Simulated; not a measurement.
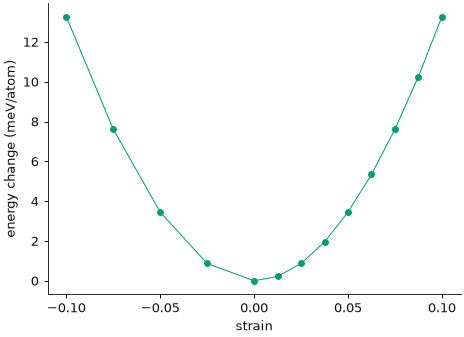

The picture above shows the energy change against strain.

How it was computed, with an electronic-structure code: homogeneous strain of a crystal along one Voigt pattern with engineering shear, fractional coordinates fixed, by plane-wave density functional theory with PAW datasets, free energies less that of the undisturbed cell; scalar-relativistic. Level: PBEsol, no spin polarisation.

For which of these solids was it computed?
A. KI, Fm-3m (No. 225), 43.8 Å³/atom, strain pattern [0, 0, 1, 0, 0, 0]
B. Ti, Im-3m (No. 229), 17.7 Å³/atom, strain pattern [0, 1, 0, 0, 0, 0]
C. ZrS, Fm-3m (No. 225), 18.1 Å³/atom, strain pattern [0, 0, 0, 1, 0, 0]

Answer. C, ZrS: energy change from 0.00 meV/atom to 13.27 meV/atom. The others give: KI, energy change from −0.19 meV/atom to 7.10 meV/atom; Ti, energy change from −30 meV/atom to 179 meV/atom.

For KI, limits of the calculation: reference crystal is not relaxed.

For Ti, limits of the calculation: reference crystal is not relaxed.

For ZrS, limits of the calculation: reference crystal is not relaxed.

Run times: 28 of the runs behind this (PBEsol single point) took 1.1 to 12 s of wall time each (median 7.9 s), on one thread of Arm Neoverse V1 or Intel Xeon Platinum 8259CL (Skylake/Cascade Lake), where recorded. Some hosts were shared with other jobs. The program was a development build.
